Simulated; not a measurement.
System: a (111) slab cut from Sb2Au (Fm-3m), ended by Au above and Sb below, 9 atoms in the cell. Starting structure of the relaxation:

```yaml
crystal:
  lattice:
    - [4.86579, 0.00000, 0.00000]
    - [-2.43290, 4.21390, 0.00000]
    - [0.00000, 0.00000, 25.92548]
  atoms:
    - { symbol: Sb, position: [0.66667, 0.33333, 0.28929] }
    - { symbol: Sb, position: [0.00000, 0.00000, 0.36591] }
    - { symbol: Au, position: [0.66667, 0.33333, 0.40422] }
    - { symbol: Sb, position: [0.33333, 0.66667, 0.44253] }
    - { symbol: Sb, position: [0.66667, 0.33333, 0.51916] }
    - { symbol: Au, position: [0.33333, 0.66667, 0.55747] }
    - { symbol: Sb, position: [0.00000, 0.00000, 0.59578] }
    - { symbol: Sb, position: [0.33333, 0.66667, 0.67240] }
    - { symbol: Au, position: [0.00000, 0.00000, 0.71071] }
```

Method: DFT PBE, scalar-relativistic, plane waves, PAW, no spin polarisation, 9×9×1 k mesh, 420 eV cutoff, Gaussian smearing of 0.1 eV.

What does the potential across the slab give for the work function?

The work function is 4.44 eV at the right face and 4.17 eV at the left. The vacuum levels differ by 0.27 eV, so the slab carries a dipole along its normal. The outermost atoms are 9.9 Å apart, which leaves 16.0 Å of vacuum in a cell 25.9 Å high.

Spin-orbit coupling is left out, which matters for Au.

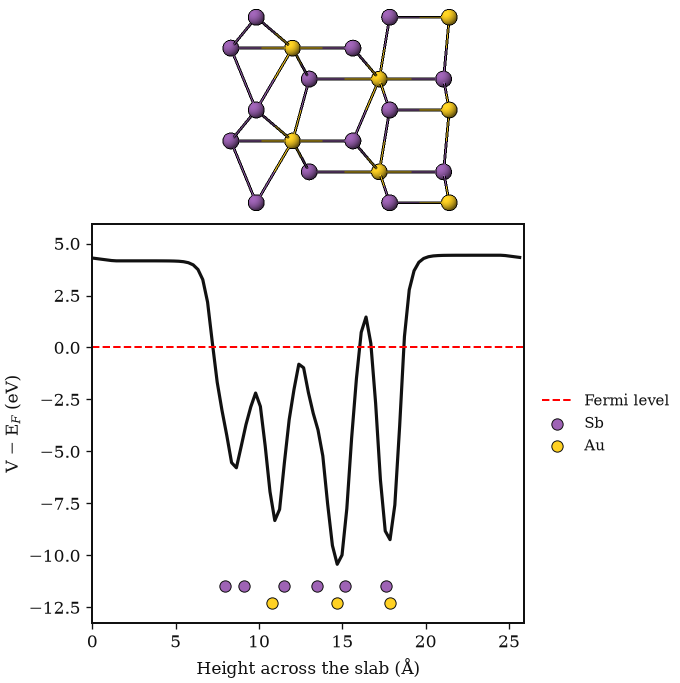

Plane-averaged electrostatic potential energy of an electron across the slab; circles at the bottom mark the heights of the atoms (positions after relaxation). The structure is drawn too.

The PBE relaxation behind this (9 atoms in its input) took 3.9 min of wall time on one thread (processor not recorded). The program was a development build.
